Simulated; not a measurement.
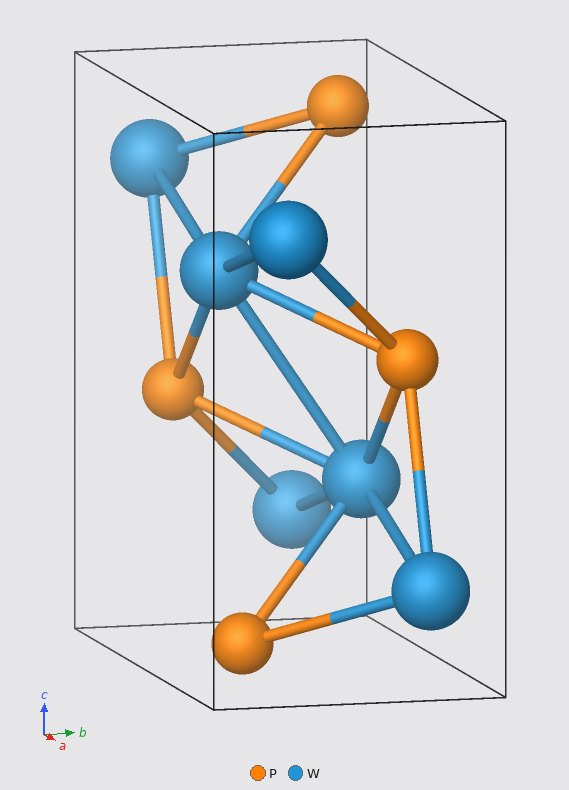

We look at a ball-and-stick model of the crystal slightly off an axis. The lines enclose the conventional unit cell; boundary atoms appear with their images. Cell: a = 5.69 Å, b = 3.23 Å, c = 6.22 Å, α = 90.00°, β = 90.00°, γ = 90.00°.

The cell started as a structure as deposited in the Crystallography Open Database. Earlier steps of the study may have refined or changed the cell and positions. A calculation with the program used it as input.

Q: Notes on the structure:

A: The solid is PW. The structure has Pnma (No. 62) symmetry and a primitive orthorhombic lattice. The cell has 8 atoms, namely 4 P, 4 W. The coordination, counted out to bonding distance, is P 6 and W 10. Some metal-metal contacts may not be counted.

Level of theory and settings: DFT PBEsol, scalar-relativistic, plane waves, PAW, a cutoff energy of 420 eV, k-grid 6×12×6, Gaussian smearing of 0.1 eV, no spin polarisation.

Q: Is the electronic structure metallic or gapped?

A: No gap: in this calculation bands cross the Fermi level.

Q: How charged are the atoms, by the Bader scheme?

A: P -0.79 e; W +0.79 e.

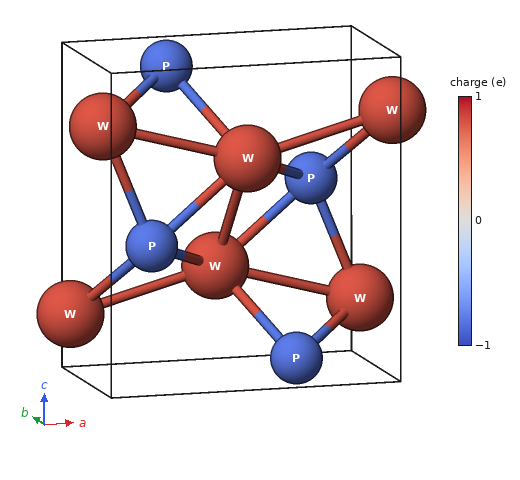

The atoms coloured by those charges. The run's cell of 8 atoms is drawn, so axes and origin can differ from the first picture.

Q: Does this geometry sit at a stationary point of the energy?

A: Yes. All forces vanish to within 0.01 eV/Å. The pressure is 0.0 GPa, close to zero.

A run of the PBEsol single point behind this (8 atoms in its input) needed 69 s (wall time) on 2 threads of Intel Xeon 6975P-C (Granite Rapids), with a peak memory of 1.2 GiB. Launch command: `dft run input.yaml --threads 2 --pin off --max-ram 5120MiB --backend cpu --events-out ev --progress --plain --runs-dir out`. The host was shared, so the time is rough. The program was a development build.
